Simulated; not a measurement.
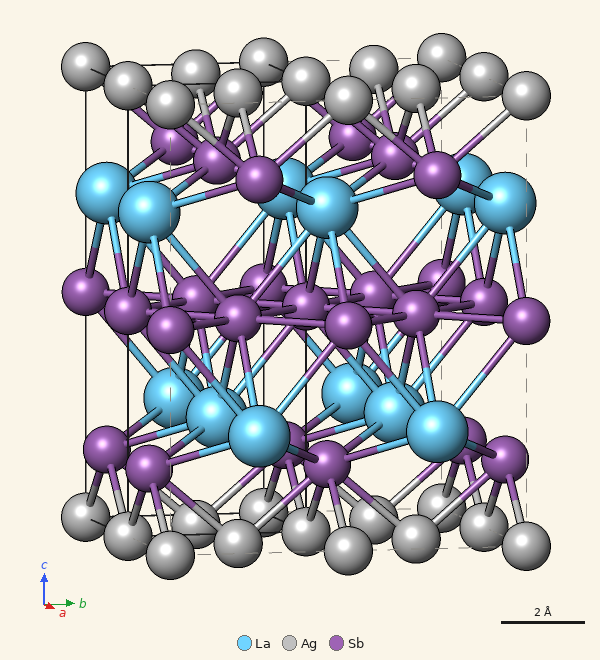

Structure drawing (ball-and-stick), viewed slightly off an axis. A block of 2×2×1 cells is shown, with one conventional unit cell in solid outline.

Explain the picture.

- Formula: LaAgSb$_{2}$.
- The structure has P4/nmm (No. 129) symmetry and a primitive tetragonal lattice.
- Cell content: 2 La, 2 Ag, 4 Sb, that is 2 formula units.
- The La atoms are each bonded to eight Sb at about 3.3 to 3.4 Å. The Ag atoms are each bonded to four Sb in a distorted tetrahedral arrangement at about 2.9 Å. Sb takes two kinds of site: 2c with four La and four Ag (about 3.3 Å to La, 2.9 Å to Ag); 2b with four La and four Sb (about 3.4 Å to La, 3.1 Å to Sb). Some metal-metal contacts may not be counted.
- The bonds build a three-dimensional framework.

Provenance: a structure as deposited in the Crystallography Open Database. The geometry was optimised with the program, DFT, PBE, plane waves, PAW.

Run time: the PBE relaxation behind this (8 atoms in its input) took 98 s on 2 threads of AMD EPYC 7R13 (Zen 3), with a peak memory of 0.9 GiB. The host was shared with other jobs. The program was a development build.
